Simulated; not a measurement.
Ni (Fm-3m, No. 225): the geometry relaxed with DFT PBE, scalar-relativistic, plane waves, PAW.

Space group Fm-3m (No. 225). a = 3.519 Å, b = 3.519 Å, c = 3.519 Å, α = 90.00°, β = 90.00°, γ = 90.00°
```json
{"atom": "Ni", "site": "4a", "symmetry": "m-3m", "x": "0.0000", "y": "0.0000", "z": "0.0000"}
```

### What will a HAADF-like image along [001] show? The image is simulated as a sum over atoms of Z^1.6, blurred by a 0.82 Å probe (no channelling). The probe carries 25 % of its weight in a tail 2.5 times as wide. The display is stretched by a gamma of 0.65; percentages refer to the linear signal. Shot noise was added.

The columns repeat on a square net with a repeat of 1.76 Å (plane group p4mm). All columns are alike (Ni). The shortest distance between visible columns is 1.76 Å in projection. Along the beam the structure repeats every 3.52 Å (by the cell; the image doesn't show it).

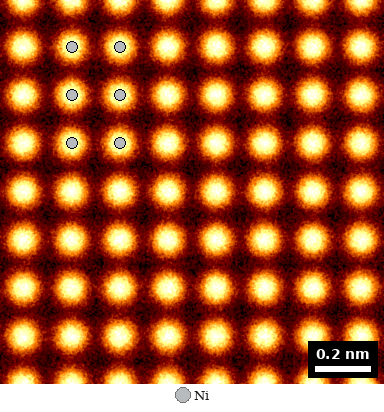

The simulated image, with the columns of the model marked in one corner.

Timing: the PBE cell relaxation behind this took 74 s of wall time on one thread (processor not recorded). The program was a development build.
